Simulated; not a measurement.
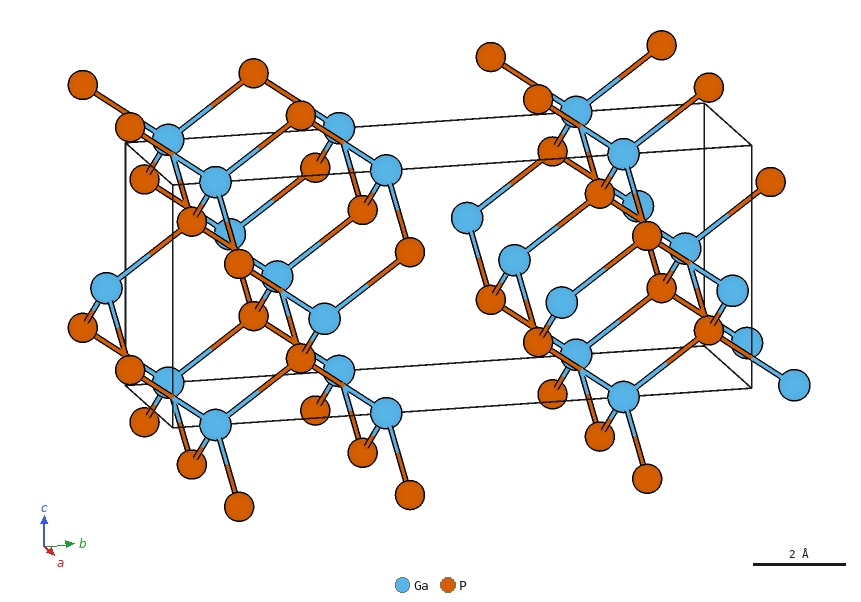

Drawn in the ball-and-stick manner and seen slightly off an axis. One conventional unit cell is framed, with atoms on its boundary repeated. The bonded neighbours beyond the faces are included.

In words:

The stoichiometry is GaP. The symmetry is that of Pmn2_1 (No. 31), on a primitive orthorhombic lattice. The cell has 12 atoms, namely 6 Ga, 6 P. Ga takes three kinds of site: 2a with three P in a trigonal pyramidal arrangement at about 2.4 Å; 2a with four P in a tetrahedral arrangement at about 2.4 Å; 2a with four P in a tetrahedral arrangement at about 2.4 Å. P takes three kinds of site: 2a with four Ga in a tetrahedral arrangement at about 2.4 Å; 2a with four Ga in a tetrahedral arrangement at about 2.4 Å; 2a with three Ga in a trigonal pyramidal arrangement at about 2.4 Å. The contacts within bonding distance build GaP layers parallel to (010).

The cell started as a structure as deposited in the Crystallography Open Database. The crystal was then opened or pressed together across a cut. A calculation with the program used it as input.

At this level of theory the run's own cell isn't at rest (forces up to 1.6 eV/Å), so its distances can differ from those at equilibrium, the more so the softer the solid.

Run time: the r2SCAN single point behind this (12 atoms in its input) took 98 s of wall time on 2 threads of Intel Xeon at 2.5 GHz (Skylake/Cascade Lake), with a peak memory of 1.1 GiB. Command: `dft run input.yaml --threads 2 --pin off --max-ram 5120MiB --backend cpu --events-out ev --progress --plain --runs-dir out`. The host was shared with other jobs. The program was a development build.
